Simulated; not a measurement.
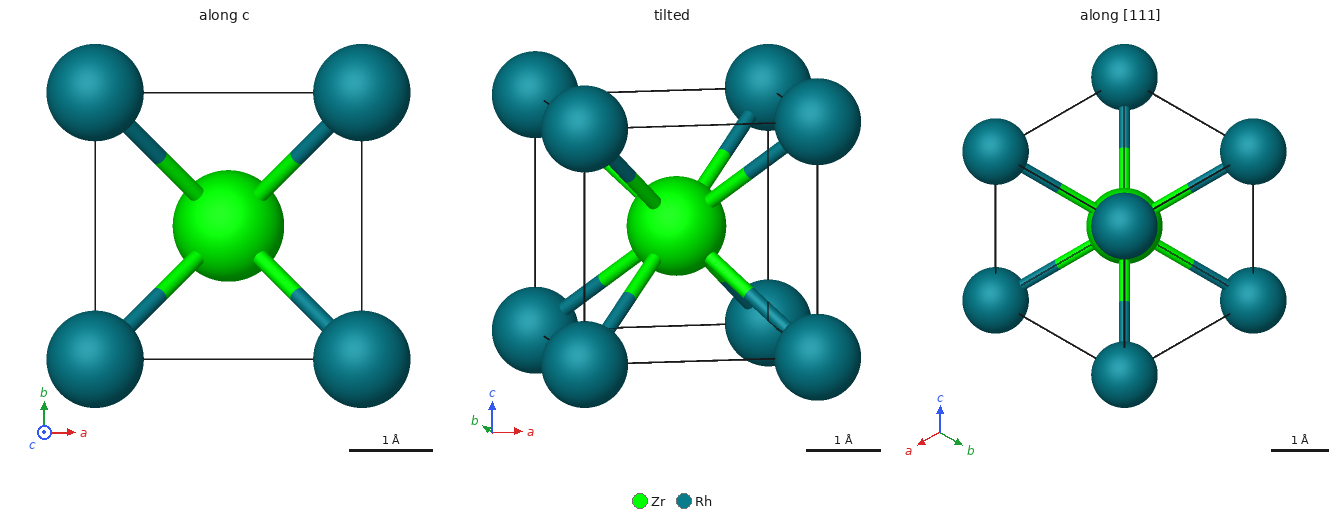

We look at a ball-and-stick model of the crystal along the c axis, slightly off an axis and along [111]. The conventional unit cell is outlined; an atom on or near a face, edge or corner is repeated at each equivalent position.

Question: Count the atoms and give the formula.

Answer: ZrRh. The cell holds 1 Zr, 1 Rh, counting shared atoms by their share.

Question: How many neighbours does Zr have, and of what kind?

Answer: Each Zr has eight Rh in a cubic arrangement at about 2.8 Å. Some metal-metal contacts may not be counted.

Question: Does the bonding give isolated units, chains, sheets or a framework?

Answer: The bonds build a three-dimensional framework.

The structure was taken from a structure as deposited in the Crystallography Open Database. The geometry was optimised with DFT LDA, scalar-relativistic, plane waves, PAW.

The LDA cell relaxation behind this (2 atoms in its input) took 20 s (wall time) on one thread (processor not recorded). The program was a development build.
